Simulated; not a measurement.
Cell and atoms:

```yaml
crystal:
  lattice:
    - [3.51450, -0.02090, 0.02439]
    - [-1.77535, 3.18043, 0.07814]
    - [-1.52266, -2.23376, 33.16676]
  atoms:
    - { symbol: Te, position: [0.42000, 0.43559, 0.44546] }
    - { symbol: Te, position: [0.48645, 0.82850, 0.21413] }
    - { symbol: Te, position: [0.06047, 0.35425, 0.67655] }
    - { symbol: Te, position: [0.66127, 0.02618, 0.32544] }
    - { symbol: Te, position: [0.12552, 0.43381, 0.78587] }
    - { symbol: Te, position: [0.53750, 0.55217, 0.55263] }
    - { symbol: Mo, position: [0.30728, 0.31331, 0.26322] }
    - { symbol: Mo, position: [0.76429, 0.77594, 0.73189] }
    - { symbol: Mo, position: [0.79619, 0.10589, 0.49711] }
```

Before looking at a picture, describe the arrangement of atoms.

Formula: Te2Mo. The cell comprises 3 formula units: 6 Te, 3 Mo. Each Te has three Mo in a trigonal pyramidal arrangement at 2.37 to 3.01 Å. Each Mo atom is coordinated by six Te in a distorted trigonal prismatic arrangement at 2.37 to 3.01 Å. The contacts within bonding distance build Te2Mo layers parallel to (001).

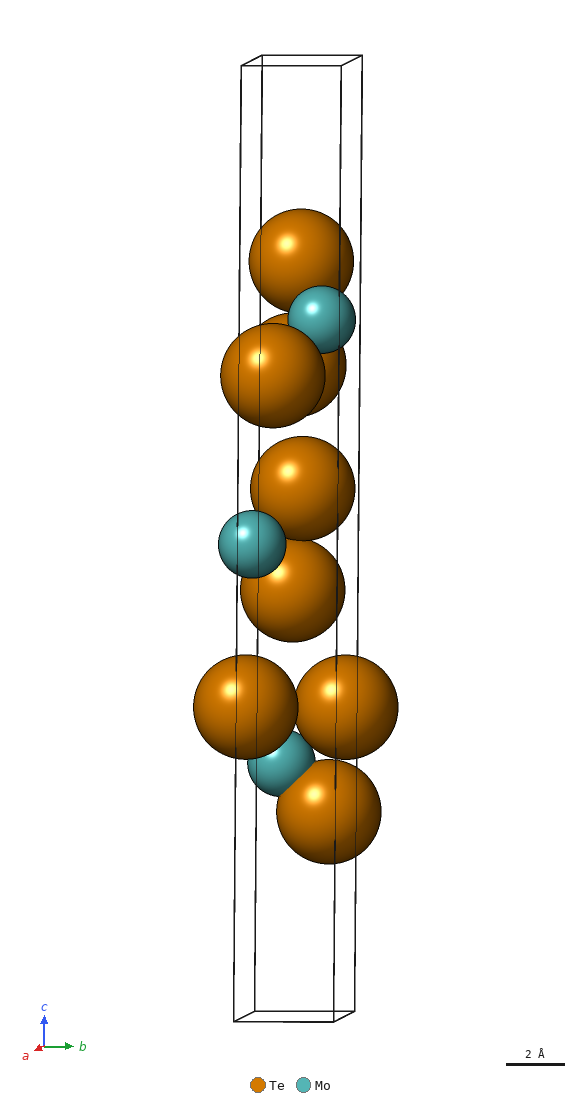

This space-filling model is shown slightly off an axis. The parallelepiped is the cell (the run's own, in a reduced setting).

The structure comes from a structure listed in the Materials Project. The cell was then strained or its atoms displaced on purpose. It was set up as input for a calculation with the program.

Run time: the r2SCAN single point behind this (9 atoms in its input) was stopped at its time limit after 2.3 min of wall time on 2 threads of Arm Neoverse V2, with a peak memory of 2.4 GiB. The command was `dft run input.yaml --threads 2 --pin off --max-ram 5120MiB --backend cpu --events-out ev --progress --plain --runs-dir out`. The host was shared with other jobs. The program was a development build.
